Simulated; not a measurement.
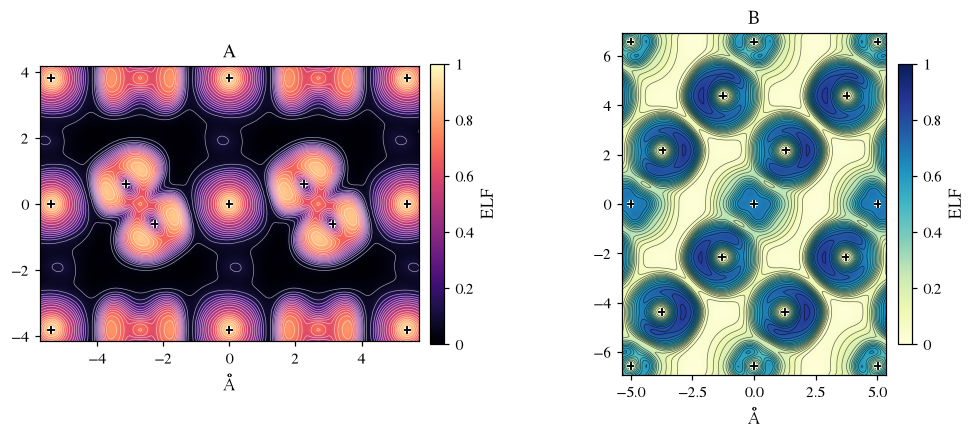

The ELF of 2 systems, each on a plane through atoms (crosses mark nuclei in the plane).

All numbers below come from DFT r2SCAN, scalar-relativistic, plane waves, PAW.

System 1: Pd₃PtSe₈, the (110) plane of the conventional cell. Space group P-3m1; a structure taken from a database or generated by program, which may or may not match a known phase.

```
Pd Pt Se
1.0
     7.60125    0.00000    0.00000
    -3.80062    6.58287    0.00000
     0.00000    0.00000    5.00836
Pd Pt Se
3 1 8
Direct
  0.50000 0.00000 0.00000
  0.50000 0.50000 0.00000
  0.00000 0.50000 0.00000
  0.00000 0.00000 0.00000
  0.83506 0.16494 0.74037
  0.83506 0.67012 0.74037
  0.32988 0.16494 0.74037
  0.33333 0.66667 0.74867
  0.66667 0.33333 0.25133
  0.67012 0.83506 0.25963
  0.16494 0.32988 0.25963
  0.16494 0.83506 0.25963
```

System 2: CdO₂, the (011) plane of the conventional cell. Space group Pa-3; a structure taken from a database or generated by program, which may or may not match a known phase; computed pressure about −5 GPa in this cell.

```cif
data_structure
_symmetry_space_group_name_H-M 'P 1'
_symmetry_Int_Tables_number 1
_cell_length_a 5.3893
_cell_length_b 5.3893
_cell_length_c 5.3893
_cell_angle_alpha 90.000
_cell_angle_beta 90.000
_cell_angle_gamma 90.000
_cell_volume 156.53
loop_
_atom_site_label
_atom_site_type_symbol
_atom_site_fract_x
_atom_site_fract_y
_atom_site_fract_z
_atom_site_occupancy
Cd1 Cd 0.50000 0.00000 0.00000 1
Cd2 Cd 0.00000 0.00000 0.50000 1
Cd3 Cd 0.00000 0.50000 0.00000 1
Cd4 Cd 0.50000 0.50000 0.50000 1
O1 O 0.08019 0.41981 0.58019 1
O2 O 0.41981 0.58019 0.08019 1
O3 O 0.58019 0.08019 0.41981 1
O4 O 0.91981 0.91981 0.91981 1
O5 O 0.08019 0.08019 0.08019 1
O6 O 0.41981 0.91981 0.58019 1
O7 O 0.58019 0.41981 0.91981 1
O8 O 0.91981 0.58019 0.41981 1
```

Which map belongs to which system?

Answer. Panel A is system 2, CdO₂: the plane holds Cd and O. O–O (1.50 Å): the ELF peaks at about 0.70 between the atoms. Panel B is system 1, Pd₃PtSe₈: the plane holds Pd, Pt and Se. Pd–Se (2.53 Å): the ELF is about 0.45 at the midpoint.

Of two timed runs behind this (r2SCAN single point; inputs of 12 atoms), the shorter needed 2.9 min of wall time and the longer 12 min, on one thread of AMD EPYC (Zen 3). Launch command: `dft run input.yaml --threads 1 --pin off --max-ram 2560MiB --backend cpu --events-out ev --progress --plain --runs-dir out`. The hosts were shared, so the times are rough. The program was a development build.
